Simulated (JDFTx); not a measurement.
## A series of single points on ScF3

System: ScF3 (Pm-3m, 4 atoms in the cell).
Method: Kohn-Sham DFT of a periodic cell, PBEsol, PseudoDojo-SR-PBEsol-0.4.1-standard, no spin polarisation (JDFTx 1.7.0 (patched build)).

The 7 runs differ only in the geometry, by an even scaling of the cell at fixed fractional positions. The structure derives from an entry of the Crystallography Open Database.

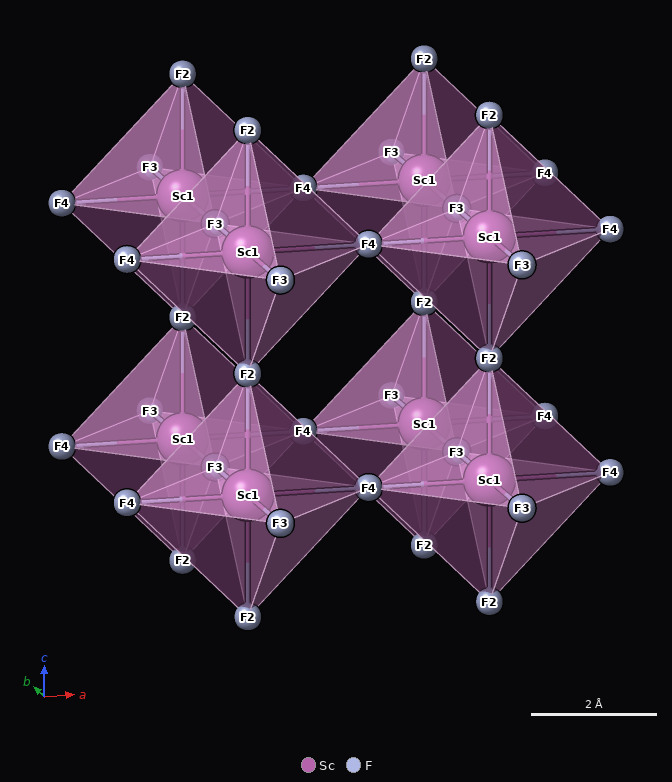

Figure 1. The structure of run 4 (polyhedral view of the cell of the calculation, seen slightly off an axis; polyhedra are completed across the faces of the cell; atoms are numbered from 1 in the order of the input). An atom can appear more than once, as a periodic image.

## Input of run 4
```
lattice \
    7.5824315888     0.0000000000     0.0000000000 \
    0.0000000000     7.5824315888     0.0000000000 \
    0.0000000000     0.0000000000     7.5824315888
coords-type Lattice
ion Sc     0.0000000000     0.0000000000     0.0000000000 1
ion F      0.0000000000     0.0000000000     0.5000000000 1
ion F      0.0000000000     0.5000000000     0.0000000000 1
ion F      0.5000000000     0.0000000000     0.0000000000 1

ion-species pseudo/Sc.upf
ion-species pseudo/F.upf
elec-cutoff 42 336
elec-ex-corr gga-PBEsol
kpoint-folding 7 7 7
elec-smearing Fermi 0.0018374661
elec-n-bands 23
electronic-SCF nIterations 100 energyDiffThreshold 1e-09
electronic-minimize nIterations 30 energyDiffThreshold 1e-7
forces-output-coords Cartesian

dump-name run.$VAR
dump End Ecomponents EigStats BandEigs Kpoints Forces Stress
```

Command:
```bash
jdftx -c 1 -i ScF3.in -o ScF3.out
```

Run 2 differs from it as follows:
```diff
-    7.5824315888     0.0000000000     0.0000000000 \
-    0.0000000000     7.5824315888     0.0000000000 \
-    0.0000000000     0.0000000000     7.5824315888
+    7.4799537349     0.0000000000     0.0000000000 \
+    0.0000000000     7.4799537349     0.0000000000 \
+    0.0000000000     0.0000000000     7.4799537349
```

## Results, with one run withheld

| run | volume per atom (Å³) | free energy per atom, from the lowest run given (meV) | pressure (GPa) | gap on the mesh (eV) |
| --- | --- | --- | --- | --- |
| 1 | 15.181 | 21.93 | 7.28 | 6.66 |
| 2 | 15.504 | ? | ? | ? |
| 3 | 15.827 | 2.73 | 2.39 | 6.45 |
| 4 | 16.150 | 0.00 | 0.32 | 6.35 |
| 5 | 16.473 | 1.23 | −1.54 | 6.24 |
| 6 | 16.796 | 6.02 | −3.21 | 6.14 |
| 7 | 17.119 | 14.00 | −4.71 | 6.04 |

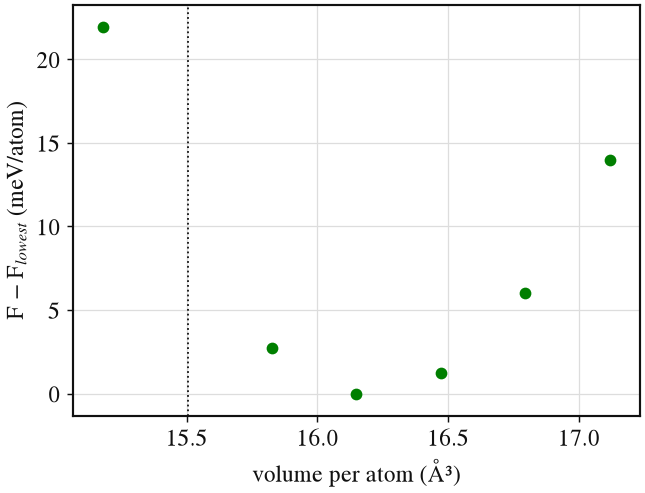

Figure 2. Free energy per atom of the runs given; the dotted line marks run 2.

Estimate the energy of run 2 from the others.

A cubic polynomial in V^(−2/3) (the Birch–Murnaghan form), fitted to the 6 runs given, misses them by under 0.01 meV per atom. With x = V^(−2/3) − 0.15596 Å⁻², it reads F = −0.041426 − 174.46 x + 4.5069e+05 x² + 5.8162e+05 x³ (meV per atom). At run 2 it gives 9.87 meV per atom, and the run itself gives 9.87. The slope of the fit gives a pressure −dF/dV of 4.72 GPa there, and the run prints 4.71 GPa. The fit has its minimum at 16.206 Å³ per atom, where V d²F/dV² gives 96.6 GPa: the bulk modulus at this level, since symmetry fixes the shape and the positions. The gap on the mesh goes, without turning, from 6.66 eV in run 1 to 6.04 eV in run 7; run 2 has 6.56 eV. These are gaps of this functional on this mesh, which can miss the band edges; they aren't the measured gap.

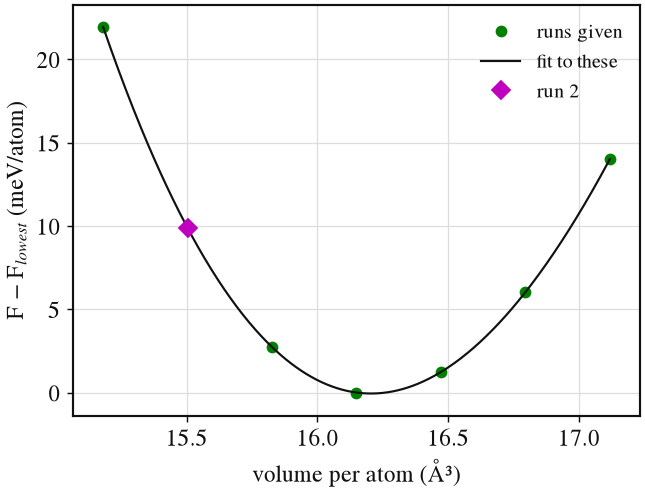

Figure 3. The fit and the withheld run.

## Some lines of the output (run 2)
```
[...]
unit cell volume = 418.501
     Etot =     -119.0111584365566415
        F =     -119.0111584365566415
	HOMO-LUMO gap: +0.240930
	Optical gap  : +0.259853 at state 0 ( [ +0.000000 +0.000000 +0.000000 ] spin 0 )
```

Timing: 7 timed runs behind this (PBEsol equation of state; inputs of 4 atoms) took 75 to 85 s of wall time each (median 83 s), on one thread of Intel Xeon Platinum 8488C (Sapphire Rapids). The hosts were shared with other jobs.
